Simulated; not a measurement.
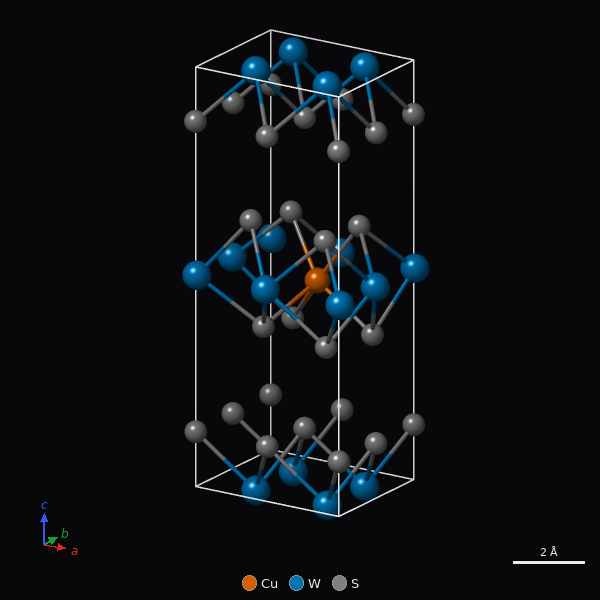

Ball-and-stick representation of a periodic structure, projected slightly off an axis. The lines enclose the supercell; boundary atoms appear with their images. The host is WS₂, in a cell of 24 sites, and the cell carries a charge of -1.

Question: What defect is present?

Answer: Copper on a tungsten site (a substitutional impurity). It is bonded to five S at about 2.3 Å. Some metal-metal contacts may not be counted.

Calculation details: DFT PBE+D3(BJ), scalar-relativistic, plane waves, PAW; wavefunction cutoff 420 eV, 3×3×2 k-points, Gaussian smearing of 0.01 eV, collinear spins.

Question: Does the defective cell carry a moment?

Answer: No net moment in this solution.

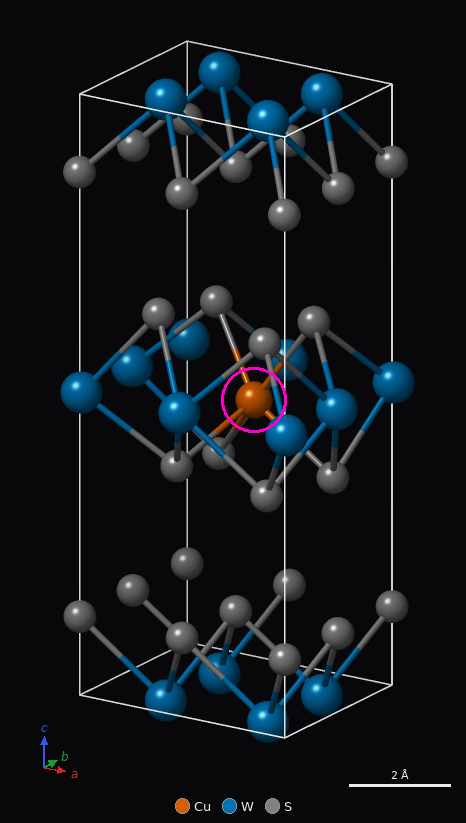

The same cell with a ring at the defect's site.

The atoms were relaxed in the host's cell with DFT PBE+D3(BJ), scalar-relativistic, plane waves, PAW.

Run time: the PBE+D3(BJ) relaxation behind this (24 atoms in its input) took 41 s of wall time on 4 threads of AMD EPYC 9R45 (Zen 5), with a peak memory of 1.8 GiB. The machine was shared, and the program was a development build.
